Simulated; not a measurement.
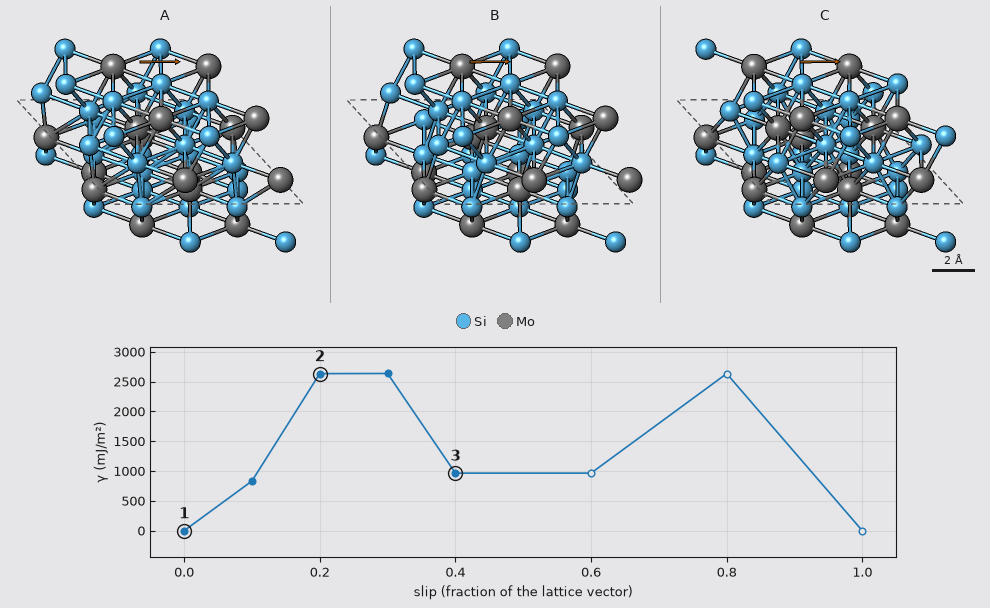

Solid Si$_{2}$Mo (P6_222): the crystal above a cut along the (0 0 1) plane of the conventional cell (between a plane of Mo/Si below and one of Mo/Si above, 2.19 Å apart) is slid rigidly by fractions of an in-plane lattice vector 4.58 Å long (a generalised stacking fault). One cut stands in each cell, which starts 13.2 Å high; nothing is relaxed, and the dashed outline marks the cut, the arrow on top the direction of slip. The frames are shuffled; the numbered points of the plot belong to them. Hollow markers are points alike by symmetry, not computed again. The picture is a ball-and-stick view of the layers on both sides of the cut, seen obliquely from above.

These are results of DFT r2SCAN, scalar-relativistic, plane waves, PAW, not measurements. (plane-wave cutoff 500 eV; k-point mesh 8 × 8 × 3; occupations gaussian; smearing width 0.03 eV; no spin polarisation). Energies (free energies at the smearing named) are counted from the relaxed crystal.

### Match the frames to the points.

Point 1 is frame C (the slip 0.00, 0 mJ/m²); 2 is frame A (the slip 0.20, 2635 mJ/m²); 3 is frame B (the slip 0.40, 966 mJ/m²). The curve starts and ends at zero, since a full lattice vector restores the crystal. Its highest computed point is 2637 mJ/m² at slip 0.30. The points are too sparse to place its extrema closely. Relaxation across the fault would lower the values. The band gap on the mesh, 0.16 eV in the reference, closes at 0.20, 0.30.

Timing: 5 of the runs behind this (r2SCAN single point; inputs of 18 atoms) took 40 s to 3.8 min of wall time each (median 2.8 min), on 2 threads of Intel Xeon Platinum 8259CL (Skylake/Cascade Lake). Launch command: `dft run input.yaml --threads 2 --pin off --max-ram 5120MiB --backend cpu --events-out ev --progress --plain --runs-dir out`. The hosts were shared, and the program was a development build.
